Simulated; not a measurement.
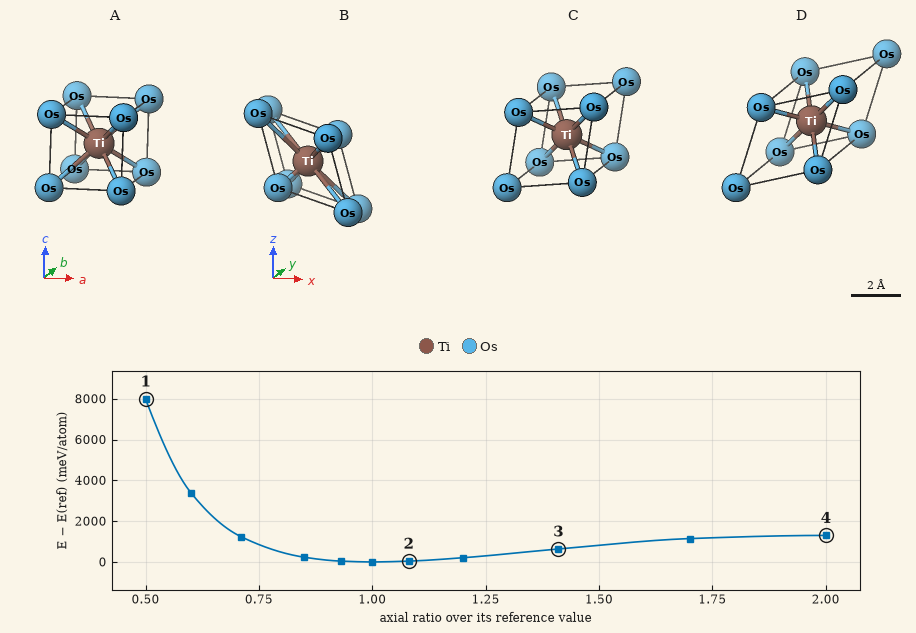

Energy scan for solid TiOs (Pm-3m), in which the ratio of the cell's length along [111] to its lengths across, counted as 1 for the reference, is changed at fixed volume (a trigonal path), with the atoms kept at their fractional coordinates. x, y and z are the Cartesian axes of the input. The frames are shuffled; the numbered points of the plot belong to them. A ball-and-stick model of the cell of the calculation, seen slightly off an axis.

Computed with DFT PBEsol, scalar-relativistic, plane waves, PAW. (plane-wave cutoff 420 eV; k-point mesh 18 × 18 × 18; occupations gaussian; smearing width 0.15 eV; no spin polarisation). Energies (free energies at the smearing named) are counted from the cell as listed in its source, which wasn't relaxed.

Which frame belongs to which numbered point?

Point 1 is frame B (the relative ratio 0.50, 7989 meV/atom); 2 is frame A (the relative ratio 1.08, 40 meV/atom); 3 is frame C (the relative ratio 1.41, 634 meV/atom); 4 is frame D (the relative ratio 2.00, 1300 meV/atom). The lowest computed point lies at the relative ratio 1.00 (0 meV/atom). The end points stand at 7989 meV/atom (0.50) and 1300 meV/atom (2.00). The unrelaxed reference is under a pressure of −4.6 GPa. The distortion takes the space group from Pm-3m to R-3m, except for Fm-3m at 2.00. At the relative ratio 2.00 the cell of the drawing goes a 3.080 → 3.457 Å, b 3.080 → 3.457 Å, c 3.080 → 3.457 Å, α 90.0° → 60.0°, β 90.0° → 60.0°, γ 90.0° → 60.0°.

Run times: 11 of the runs behind this (PBEsol single point; inputs of 2 atoms) took 5 to 22 s of wall time each (median 16 s), on one thread of Arm Neoverse V1. Launch command: `dft run input.yaml --threads 1 --pin off --max-ram 2560MiB --backend cpu --events-out ev --progress --plain --runs-dir out`. The hosts were shared, and the program was a development build.
